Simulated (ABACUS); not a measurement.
## Run report: CSO, band-structure run (part 1 of 2)

System: CSO (R3m, 3 atoms in the cell).
Method: Kohn-Sham DFT of a periodic cell, r2SCAN, SG15 ONCV 1.2 PBE, no spin polarisation (ABACUS 3.10.1).

The structure derives from a Materials Project entry.

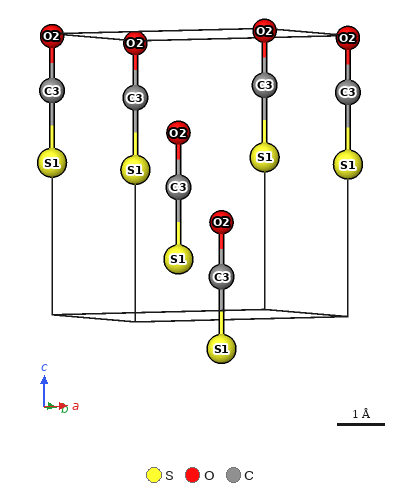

*The structure (ball-and-stick view of the cell 3 times as large as that of the calculation, set on its symmetry axes, seen at an oblique angle; atoms are numbered from 1 in the order of the input). An atom can appear more than once, as a periodic image.*

Input
```
INPUT_PARAMETERS
suffix              CSO
calculation         scf
basis_type          pw
pseudo_dir          ./
symmetry            1
dft_functional      MGGA_X_R2SCAN+MGGA_C_R2SCAN
ecutwfc             97
pseudo_rcut         7
nspin               1
nbands              18
ks_solver           dav
smearing_method     fd
smearing_sigma      0.00367493
scf_thr             1e-08
scf_nmax            100
mixing_type         broyden
mixing_beta         0.7
cal_force           1
cal_stress          1
mixing_tau          1
out_chg             1
kpar                4
```

File STRU
```
ATOMIC_SPECIES
S 32.0600 S_ONCV_PBE-1.2.upf
O 15.9990 O_ONCV_PBE-1.2.upf
C 12.0110 C_ONCV_PBE-1.2.upf

LATTICE_CONSTANT
1.8897261246

LATTICE_VECTORS
3.2939890256 1.9017854506 2.0235195782
-3.2939890256 1.9017854506 2.0235195782
0.0000000000 -3.8035709013 2.0235195782

ATOMIC_POSITIONS
Direct

S
0.0
1
0.5410040000 0.5410040000 0.5410040000 1 1 1

O
0.0
1
0.9914930000 0.9914930000 0.9914930000 1 1 1

C
0.0
1
0.7977030000 0.7977030000 0.7977030000 1 1 1
```

File KPT
```
K_POINTS
0
Gamma
4 4 4 0 0 0
```

Run on 4 threads of Intel Xeon (Granite Rapids), 64 GiB of memory available, shared host.

Command:
```bash
OMP_NUM_THREADS=1 mpirun -np 4 abacus > log
```

The program's output
```
ABACUS v3.10.1

               Atomic-orbital Based Ab-initio Computation at UStc

 ------------------------------------------------------------------------------------

 READING GENERAL INFORMATION
                           global_out_dir = OUT.CSO/
                           global_in_card = INPUT
                               pseudo_dir = ./
                              orbital_dir =
                                    DSIZE = 4
                                    GSIZE = 1

 READING UNITCELL INFORMATION
                                    ntype = 3
                  lattice constant (Bohr) = 1.88973
              lattice constant (Angstrom) = 1

 READING ATOM TYPE 1
                               atom label = S
                      L=0, number of zeta = 1
                      L=1, number of zeta = 1
                      L=2, number of zeta = 1
             number of atom for this type = 1

 READING ATOM TYPE 2
                               atom label = O
                      L=0, number of zeta = 1
                      L=1, number of zeta = 1
                      L=2, number of zeta = 1
             number of atom for this type = 1

 READING ATOM TYPE 3
                               atom label = C
                      L=0, number of zeta = 1
                      L=1, number of zeta = 1
                      L=2, number of zeta = 1
             number of atom for this type = 1

                        TOTAL ATOM NUMBER = 3
DIRECT COORDINATES
    atom                   x                   y                   z     mag                  vx                  vy                  vz
taud_S1            0.5410040000        0.5410040000        0.5410040000  0.0000        0.0000000000        0.0000000000        0.0000000000
taud_O1            0.9914930000        0.9914930000        0.9914930000  0.0000        0.0000000000        0.0000000000        0.0000000000
taud_C1            0.7977030000        0.7977030000        0.7977030000  0.0000        0.0000000000        0.0000000000        0.0000000000

                          Volume (Bohr^3) = 513.262
                             Volume (A^3) = 76.0575

 Lattice vectors: (Cartesian coordinate: in unit of a_0)
             +3.29399            +1.90179            +2.02352
             -3.29399            +1.90179            +2.02352
                   +0            -3.80357            +2.02352
 Reciprocal vectors: (Cartesian coordinate: in unit of 2 pi/a_0)
            +0.151792          +0.0876369           +0.164729
            -0.151792          +0.0876369           +0.164729
                   +0           -0.175274           +0.164729
 The esolver type has been set to : ksdft_pw

                PAO radial cut off (Bohr) = 7

 Read in pseudopotential file is S_ONCV_PBE-1.2.upf
                     pseudopotential type = NC
          exchange-correlation functional = PBE
                 nonlocal core correction = 0
                        valence electrons = 6
                                     lmax = 1
                           number of zeta = 0
                     number of projectors = 4
                           L of projector = 0
                           L of projector = 0
                           L of projector = 1
                           L of projector = 1
 XC functional updated to : MGGA_X_R2SCAN+MGGA_C_R2SCAN
          exchange-correlation functional = MGGA_X_R2SCAN+MGGA_C_R2SCAN
                PAO radial cut off (Bohr) = 7

 Read in pseudopotential file is O_ONCV_PBE-1.2.upf
                     pseudopotential type = NC
          exchange-correlation functional = PBE
                 nonlocal core correction = 0
                        valence electrons = 6
                                     lmax = 1
                           number of zeta = 0
                     number of projectors = 4
                           L of projector = 0
                           L of projector = 0
                           L of projector = 1
                           L of projector = 1
 XC functional updated to : MGGA_X_R2SCAN+MGGA_C_R2SCAN
          exchange-correlation functional = MGGA_X_R2SCAN+MGGA_C_R2SCAN
                PAO radial cut off (Bohr) = 7

 Read in pseudopotential file is C_ONCV_PBE-1.2.upf
                     pseudopotential type = NC
          exchange-correlation functional = PBE
                 nonlocal core correction = 0
                        valence electrons = 4
                                     lmax = 1
                           number of zeta = 0
                     number of projectors = 4
                           L of projector = 0
                           L of projector = 0
                           L of projector = 1
                           L of projector = 1
 XC functional updated to : MGGA_X_R2SCAN+MGGA_C_R2SCAN
          exchange-correlation functional = MGGA_X_R2SCAN+MGGA_C_R2SCAN
     initial pseudo atomic orbital number = 0

 SETUP THE ELECTRONS NUMBER
             electron number of element S = 6
       total electron number of element S = 6
             electron number of element O = 6
       total electron number of element O = 6
             electron number of element C = 4
       total electron number of element C = 4
            AUTOSET number of electrons:  = 16
                           occupied bands = 8
                                   NBANDS = 18
                                   NLOCAL = 27

 SETUP THE PLANE WAVE BASIS
 energy cutoff for charge/potential (unit:Ry) = 388
            fft grid for charge/potential = [ 54, 54, 54 ]
                        fft grid division = [ 1, 1, 1 ]
        big fft grid for charge/potential = [ 54, 54, 54 ]
                                     nbxx = 157464
                                     nrxx = 157464

 SETUP PLANE WAVES FOR CHARGE/POTENTIAL
                    number of plane waves = 66149
                         number of sticks = 2019

 PARALLEL PW FOR CHARGE/POTENTIAL
     PROC   COLUMNS(POT)             PW
        1           2019          66149
 --------------- sum -------------------
        1           2019          66149
                            number of |g| = 4230
                                  max |g| = 35.092
                                  min |g| = 0

----------- Double Check Mixing Parameters Begin ------------
mixing_type: broyden
mixing_beta: 0.7
mixing_gg0: 1
mixing_gg0_min: 0.1
mixing_ndim: 8
----------- Double Check Mixing Parameters End ------------

 LATTICE VECTORS: (CARTESIAN COORDINATE: IN UNIT OF A0)
             +3.29399            +1.90179            +2.02352
             -3.29399            +1.90179            +2.02352
                   +0            -3.80357            +2.02352
                       right hand lattice = 1
                                   NORM_A = 4.30834
                                   NORM_B = 4.30834
                                   NORM_C = 4.30834
                           ALPHA (DEGREE) = 99.736
                           BETA  (DEGREE) = 99.736
                           GAMMA (DEGREE) = 99.736

 The lattice vectors have been changed (STRU_SIMPLE.cif)

(for optimal symmetric configuration:)
                             BRAVAIS TYPE = 7
                     BRAVAIS LATTICE NAME = 07. Rhombohedral (Trigonal) cell
                                    ibrav = 7
                                    IBRAV = 7
                                  BRAVAIS = TRIGONAL (RHOMBOEDRIC) CELL
                       LATTICE CONSTANT A = 4.30834
                               COS(ALPHA) = -0.169108
Original cell was already a primitive cell.
                        ROTATION MATRICES = 12
              PURE POINT GROUP OPERATIONS = 6
                   SPACE GROUP OPERATIONS = 6
                                       C2 = 0
                                       C3 = 2
                                       C4 = 0
                                       C6 = 0
                                       S1 = 3
                                       S3 = 0
                                       S4 = 0
                                       S6 = 0
                              POINT GROUP = C_3v
                                       C2 = 0
                                       C3 = 2
                                       C4 = 0
                                       C6 = 0
                                       S1 = 3
                                       S3 = 0
                                       S4 = 0
                                       S6 = 0
               POINT GROUP IN SPACE GROUP = C_3v

 SETUP K-POINTS
                                    nspin = 1
                   Input type of k points = Monkhorst-Pack(Gamma)
                                   nkstot = 64
                       right hand lattice = 1
(for reciprocal lattice: )
                             BRAVAIS TYPE = 7
                     BRAVAIS LATTICE NAME = 07. Rhombohedral (Trigonal) cell
                                    ibrav = 7
                       right hand lattice = 1
(for k-lattice: )
                             BRAVAIS TYPE = 7
                     BRAVAIS LATTICE NAME = 07. Rhombohedral (Trigonal) cell
                                    ibrav = 7
                       right hand lattice = 1
                        ROTATION MATRICES = 12
                               nkstot_ibz = 13
K-POINTS REDUCTION ACCORDING TO SYMMETRY
     IBZ    DIRECT_X    DIRECT_Y    DIRECT_Z  WEIGHT  ibz2bz
       1  0.00000000  0.00000000  0.00000000  0.0156       0
       2  0.25000000  0.00000000  0.00000000  0.0938       1
       3  0.50000000  0.00000000  0.00000000  0.0469       2
       4  0.25000000  0.25000000  0.00000000  0.0938       5
       5  0.50000000  0.25000000  0.00000000  0.1875       6
       6 -0.25000000  0.25000000  0.00000000  0.0938       7
       7  0.50000000  0.50000000  0.00000000  0.0469      10
       8  0.25000000  0.25000000  0.25000000  0.0312      21
       9  0.50000000  0.25000000  0.25000000  0.0938      22
      10  0.25000000  0.25000000 -0.25000000  0.0938      23
      11  0.50000000  0.50000000  0.25000000  0.0938      26
      12  0.50000000  0.25000000 -0.25000000  0.0938      27
      13  0.50000000  0.50000000  0.50000000  0.0156      42

                               nkstot now = 13
[... K-POINTS DIRECT COORDINATES: 13 rows ...]

           k-point number in this process = 4
       minimum distributed K point number = 3
[... stars of the k points ...]

[... K-POINTS CARTESIAN COORDINATES: 4 rows ...]

[... K-POINTS DIRECT COORDINATES: 4 rows ...]

 SETUP PLANE WAVES FOR WAVE FUNCTIONS
     energy cutoff for wavefunc (unit:Ry) = 97
              fft grid for wave functions = [ 54, 54, 54 ]
                    number of plane waves = 9361
                         number of sticks = 549

 PARALLEL PW FOR WAVE FUNCTIONS
     PROC   COLUMNS(POT)             PW
        1            549           9361
 --------------- sum -------------------
        1            549           9361

 SETUP NONLOCAL PSEUDOPOTENTIALS IN PLANE WAVE BASIS
 S non-local projectors:
 projector 1 L=0
 projector 2 L=0
 projector 3 L=1
 projector 4 L=1
 O non-local projectors:
 projector 1 L=0
 projector 2 L=0
 projector 3 L=1
 projector 4 L=1
 C non-local projectors:
 projector 1 L=0
 projector 2 L=0
 projector 3 L=1
 projector 4 L=1
      TOTAL NUMBER OF NONLOCAL PROJECTORS = 24

 Init Non-Local PseudoPotential table :
 Init Non-Local-Pseudopotential done.

                                     npwx = 8333

 -------------------------------------------
 SELF-CONSISTENT
 -------------------------------------------
                                 init_chg = atomic

 PW ALGORITHM --------------- ION=   1  ELEC=   1--------------------------------

 Density error is 0.252337320235
                          Error Threshold = 0.01
----------------------------------------------------------
     Energy           Rydberg                 eV
----------------------------------------------------------
 E_KohnSham     -63.6650786769       -866.2078336236
 E_Harris       -60.3802831038       -821.5158970646
 E_Fermi        -0.0779218253        -1.0601808224
----------------------------------------------------------
```
